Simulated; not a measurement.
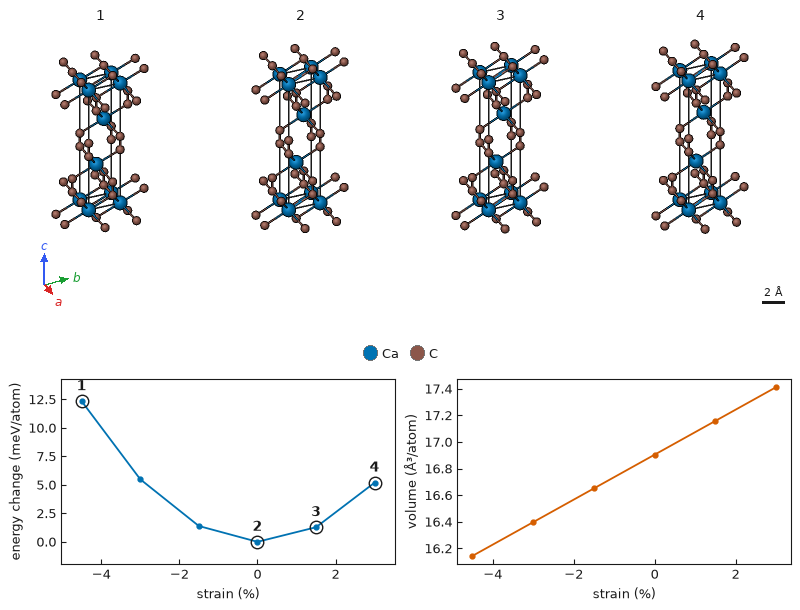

Members of a series of calculations on crystalline CaC2 (set up in R-3m), marked on the first curve. A ball-and-stick model of the cell of the calculation, seen slightly off an axis.

All numbers below come from DFT r2SCAN, scalar-relativistic, plane waves, PAW. (plane-wave cutoff 500 eV; k-point mesh 9 × 9 × 2; occupations gaussian; smearing width 0.02 eV; no spin polarisation)

### Which kind of strain is it, and how does the structure respond?

Strain along c alone, the other axes held, atoms relaxed. 1 (strain −4.5 %): energy change 12.3 meV/atom, volume 16.14 Å³ per atom. 2 (strain 0.0 %): energy change 0.0 meV/atom, volume 16.90 Å³ per atom. 3 (strain 1.5 %): energy change 1.3 meV/atom, volume 17.16 Å³ per atom. 4 (strain 3.0 %): energy change 5.2 meV/atom, volume 17.41 Å³ per atom. The rest compares 1 with 4. The volume changes by +7.9 %, with a = b unchanged at 3.861 Å, c 11.252 → 12.135 Å (+7.9 %). Near-neighbour distances before and after: C–Ca 2.558 → 2.632 Å, C–C 1.243 → 1.247 Å.

Wall times with 9 atoms in the input, where recorded: r2SCAN single point, 13 s; r2SCAN relaxation (5 runs), 1.8 to 2 min each. They ran on one thread (processor not recorded). The times give a sense of scale, and aren't a controlled comparison. The program was a development build.
